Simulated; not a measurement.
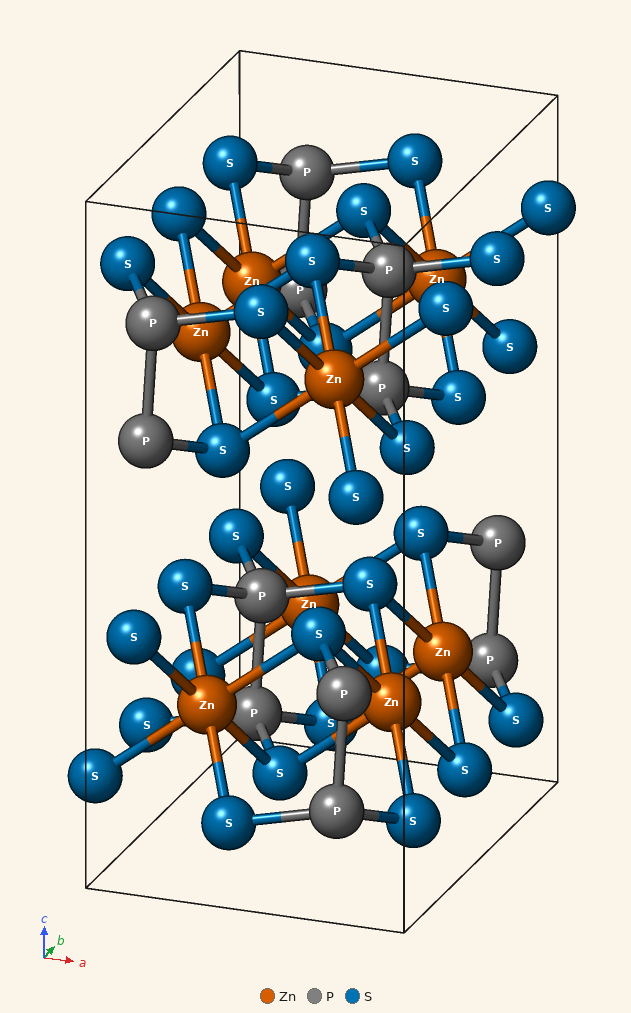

The crystal in a ball-and-stick representation, seen slightly off an axis. The wireframe shows the conventional unit cell.

Pairs joined by sticks: P–P up to 2.48 Å, P–S up to 2.46 Å, S–Zn up to 2.95 Å (cut-off distances).

The composition is ZnPS3.

**What is the coordination of P?**

Three S and one P in a distorted tetrahedral arrangement.

**What lies around Zn?**

Six S in a distorted octahedral arrangement.

**In how many dimensions do the bonds extend?**

The contacts within bonding distance build ZnPS3 layers parallel to (001).

It goes back to a structure listed in the Materials Project. The cell was then strained or its atoms displaced on purpose. It went into a calculation with the program.

Run time: the PBE+D3(BJ) single point behind this (20 atoms in its input) took 18 s (wall time) on 2 threads of Intel Xeon Platinum 8581C (Emerald Rapids), with a peak memory of 1.1 GiB. The host was shared with other jobs. The program was a development build.
